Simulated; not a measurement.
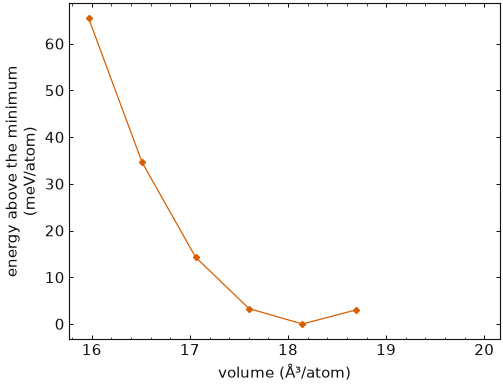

The picture above shows the energy above the minimum against volume for Ga, space group Cmcm (No. 63).

Starting cell:
```
CELL_PARAMETERS angstrom
1.36938 -3.95514 0.00000
1.36938 3.95514 0.00000
0.00000 0.00000 3.35050
ATOMIC_POSITIONS crystal
Ga 0.86609 0.13391 0.25000
Ga 0.13391 0.86609 0.75000
```

Calculation: third-order Birch-Murnaghan fit to density functional energies at scaled volumes of the given relaxed cell, shape and atoms relaxed at each volume (as far as symmetry leaves them free); energies count from the fitted minimum; plane waves with PAW datasets, Γ-centred k mesh. Level: r2SCAN, no spin polarisation.

- wave cutoff: 500 eV
- k mesh: 16×16×14
- occupations: Gaussian
- smearing width: 0.1 eV

The points at volume 19.235 Å³/atom and 19.961 Å³/atom are left out of the plot. What values does the calculation give there?

```
volume (Å³/atom)  energy above the minimum (meV/atom)
          19.235                                 11.4
          19.961                                 29.1
```

Wall times with 2 atoms in the input, where recorded: r2SCAN fixed-volume relaxation (7 runs), 1.8 to 2.8 min each; r2SCAN cell relaxation, 7.3 min. They ran on one thread of Arm Neoverse V1. This isn't a like-for-like benchmark. The hosts were shared with other jobs. The program was a development build.
